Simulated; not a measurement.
# Single-point calculation of Si

- system: Si (P6₃/mmc, 4 atoms in the cell)
- method: DFT, PBEsol, plane waves, PAW, no spin polarisation

The structure derives from a Materials Project entry. Figures and captions count atoms from 1; the log counts them from 0 in places.

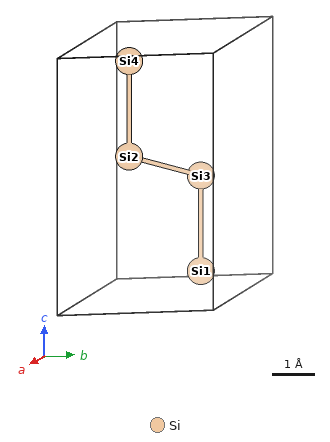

Figure 1. The structure (ball-and-stick view of the cell of the calculation, seen slightly off an axis; atoms are numbered from 1 in the order of the input). Near neighbours in the crystal (not all of them lie inside the picture): Si has 4 Si at 2.34 to 2.38 Å.

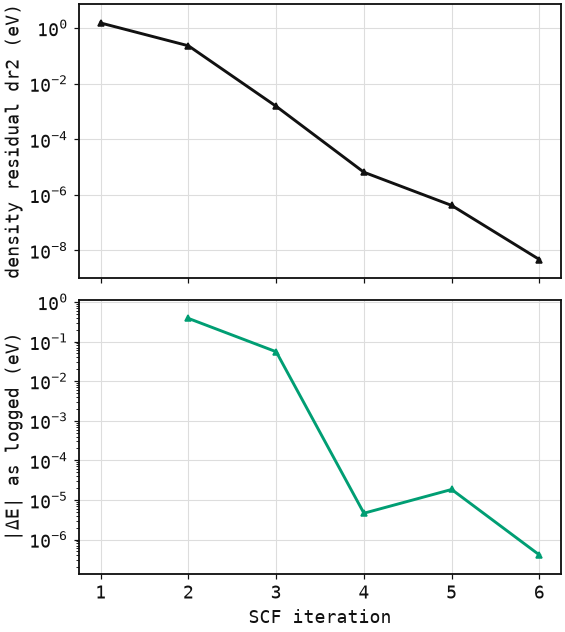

Figure 2. Convergence of the self-consistent field: density residual dr2 and size of the energy change against the SCF iteration. The residual falls at every step.

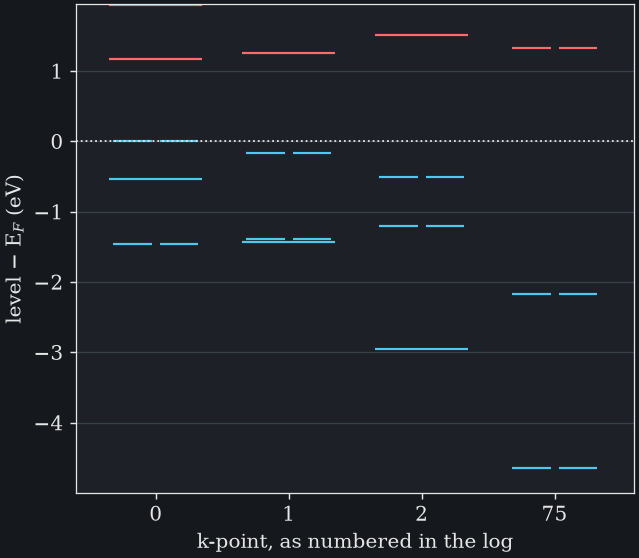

Figure 3. Kohn–Sham levels near the Fermi level (dotted) at the few k-points that the log prints; levels within 0.02 eV of each other stand side by side. Among these points the highest filled and lowest empty levels are 1.17 eV apart; the gap on the full mesh, 0.34 eV, has an edge at a point that isn't printed.

The input that produced these results follows, with the program's output.

### Input file
```yaml
crystal:
  lattice:
    - [3.7935114167, 0.0, 0.0]
    - [-1.8967557084, 3.2852772564, 0.0]
    - [0.0, 0.0, 6.3996430175]
  atoms:
    - { symbol: Si, position: [0.3333333333, 0.6666666667, 0.064321233] }
    - { symbol: Si, position: [0.6666666667, 0.3333333333, 0.564321233] }
    - { symbol: Si, position: [0.3333333333, 0.6666666667, 0.435678767] }
    - { symbol: Si, position: [0.6666666667, 0.3333333333, 0.935678767] }
basis:
  ecutwfc: 420
kpoints:
  mp_grid: { grid: [12, 12, 6] }
hamiltonian:
  xc: pbesol
scf:
  occupations: { method: tetrahedron }
  initial_density: { chi_scale: 0.1 }
output:
  forces: true
  eigenvalues: true
  stress: true
```

Launch command:
```bash
dft run input.yaml --threads 1 --pin off --max-ram 2560MiB --backend cpu --events-out ev --progress --plain --runs-dir out
```

### Output
```
Warning: output.forces, output.stress, relax.cell or npt_langevin: where a Kohn–Sham band that disperses or a degenerate level is filled in part under the method tetrahedron, the forces or the stress that this run publishes need not agree with its energy (scf.occupations.method in the input reference, under Limitations); prefer a smearing scheme for the forces or the stress
Engine: dft, x86_64-unknown-linux-gnu
Pseudopotentials: kind: paw
Pseudopotential: Si, paw, valence charge 4, recommended cutoff 420 eV (normal), Si.paw
Functional definition: PBEsol
  exchange = pbesol_x
  correlation = pbesol_c
Crystal: 4 atoms, lattice volume = 79.757 Å³
Basis set: ecut = 420 eV, 1557 PW (Γ), exchange–correlation on 54×54×90 points (8 copies of the dense FFT grid, shifted against one another)
Bands: 12, of which v1, the nominal top of the filled ones, is band 8 counted from 1 (7 counted from 0)
Symmetry: 24 space group operations
Space group: P63/mmc (ITA 194), of the structure as read, at distance tolerance 4.3e-5 Å
k-points: 76 of 864
Non-local potential: Si, projectors of the file, l = 0: 2, l = 1: 2, l = 2: 2
PAW form: soft (Blöchl's): semilocal exchange-correlation on the pseudo side does not see the compensation charge
PAW frozen core: Si, regenerated for the run's functional, and the local potential with it (the file was generated under x = pbe(κ = 0.804, μ = 0.2195149727645171), c = pbe(β = 0.06672455060314922))
PAW one-centre angular grid: Si, 110 points (default); XC on 64 Gauss nodes
Initial density: superposition of atomic densities (chi_scale 0.1, normalization cell)
Initial wavefunctions: pseudopotential atomic-orbital guess
Functional: x = pbesol(κ = 0.804, μ = 0.12345679012345678), c = pbesol(β = 0.046)
SCF iter   1: F=—  HF=-2486.360033 eV  |F-HF|=—  |Δ(HF+E_count)|=         —  Δρ=4.58e-2  dr2=1.52e0  ethr=3.10e-3  ⟨swp⟩=6.5  Hψ=6547  notcnv=0
preconditioner: auto → none  [insulator: Δε(μ)=0.726 eV  Ē_g=7.999 eV  n_scr=10 (ndim 8)  ℏωp=16.6 eV  f_vac=0.000  ε∞_Penn≈5.3]
SCF iter   2: F=—  HF=-2485.975810 eV  |F-HF|=—  |Δ(HF+E_count)|=   3.84e-1  Δρ=1.95e-2  dr2=2.30e-1  ethr=3.10e-3  ⟨swp⟩=3.0  Hψ=2407  notcnv=0
SCF iter   3: F=—  HF=-2485.920531 eV  |F-HF|=—  |Δ(HF+E_count)|=   5.53e-2  Δρ=1.76e-3  dr2=1.53e-3  ethr=1.44e-3  ⟨swp⟩=2.0  Hψ=1316  notcnv=0
SCF iter   4: F=—  HF=-2485.920536 eV  |F-HF|=—  |Δ(HF+E_count)|=   4.62e-6  Δρ=1.13e-4  dr2=6.52e-6  ethr=9.59e-6  ⟨swp⟩=2.2  Hψ=1610  notcnv=0
SCF iter   5: F=—  HF=-2485.920554 eV  |F-HF|=—  |Δ(HF+E_count)|=   1.84e-5  Δρ=3.29e-5  dr2=4.17e-7  ethr=4.07e-8  ⟨swp⟩=2.9  Hψ=1862  notcnv=0  defer=1
SCF iter   6: F=-2485.920554 eV  HF=-2485.920554 eV  |F-HF|=1.27e-9  |Δ(HF+E_count)|=   4.08e-7  Δρ=1.90e-6  dr2=4.73e-9  ethr=6.25e-10  ⟨swp⟩=4.1  Hψ=3053  notcnv=0
SCF 1 converged in 6 iterations: F = -2485.920554 eV  dr2 = 4.73e-9
  greatest PAW one-centre occupation: 0.637 electrons in one spin orbital (limit 2), on the Si atom at site 3 (counted from 0), in its partial waves of l = 0
SCF converged after 6 iterations
Stability not checked: this state was not tested for a lower state beside it, because cold or Methfessel-Paxton smearing, or corrected tetrahedra, fill the levels in a way that the test cannot read (fill_not_monotonic; see scf.lower_state_search)
Free energy (F): -2485.920554 eV
Harris-Foulkes:  -2485.920554 eV  (|F-HF|=1.27e-9)
Internal energy: -2485.920554 eV  (E = F + TS)
E sigma→0 (E₀):  -2485.920554 eV
Fermi energy:    6.535877 eV
--- Per-component energies (eV) ---
  E_band       = 18.053951
  E_kinetic    = 161.386570
  E_local      = -109.556124  (includes V_loc(G=0)·N_el)
  E_nonlocal   = 104.283955
  E_hartree    = 29.638374
  E_xc         = -218.801660
  E_vxc        = -187.434394  (∫ρ·V_xc dr)
  E_paw        = -1995.817499  (= ΣΔE_a)
  E_vpaw       = -9.902178  (= ΣTr[D̂ρ^β])
  E_aug_tail   = 0.000023  (compensation charges beyond the density's cutoff)
  E_ewald      = -457.180436
  E_core_change = 0.126243  (= ΣΔE_core)
  E_smearing   = -0.000000  (= −TS)
  E_closure    = -0.000000  (closes the sum)
  Σ components = -2485.920554   (vs F -2485.920554, Δ=0.00e0)
--- Forces (eV/Å), atoms counted from 1 ---
  atom   1  Si     0.00000000    -0.00000000    -0.00153429
  atom   2  Si     0.00000000     0.00000000    -0.00153429
  atom   3  Si     0.00000000    -0.00000000     0.00153429
  atom   4  Si     0.00000000     0.00000000     0.00153429
  max |Σ_I F_I| component: 7.86e-17 eV/Å
--- Stress (GPa, compression-positive) ---
        1.507909       0.000000       0.000000
        0.000000       1.507909       0.000000
        0.000000       0.000000      -1.837722
  P = ⅓ Tr σ = 0.3927 GPa (3.927 kbar)
--- Band table (eV; the first three rows and the last of 76) ---
  k-point 0: bands = ["-5.8043", "-3.5875", "-0.8608", "5.0740", "5.0740", "5.9971", "6.5359", "6.5359", "7.7069", "8.4731", "8.5335", "8.5335"]
  k-point 1: bands = ["-5.7165", "-3.8966", "-0.3842", "5.0996", "5.1415", "5.1415", "6.3764", "6.3764", "7.7926", "8.6794", "8.6794", "8.9861"]
  k-point 2: bands = ["-5.4563", "-4.4829", "0.7004", "3.5812", "5.3384", "5.3384", "6.0228", "6.0228", "8.0433", "8.8766", "9.0303", "9.0303"]
  k-point 75: bands = ["-2.2705", "-2.2705", "-0.9695", "-0.9695", "1.8981", "1.8981", "4.3728", "4.3728", "7.8662", "7.8662", "9.8300", "9.8300"]
```

### Key numbers

| quantity | value |
| --- | --- |
| outcome | converged |
| space group (tolerance 0.01 Å) | P6₃/mmc (194) |
| electrons treated | 16 |
| free energy | −2485.9206 eV |
| Fermi energy | 6.536 eV |
| gap on the k-point mesh | 0.34 eV |
| pressure | 0.39 GPa |
| largest force (length of the vector) | 0.002 eV/Å |
| hardware | 1 thread of Intel Xeon @ 2.50GHz (Skylake/Cascade Lake), 64 GiB of memory available, shared host |
| wall time | 3.7 s |
| peak memory | 0.39 GiB |

### Notes

Settings noted for this run: hamiltonian.xc set to pbesol (from pbe); scf.occupations.width removed; scf.occupations.method set to tetrahedron (from gaussian); scf.initial_density.chi_scale set to 0.1.
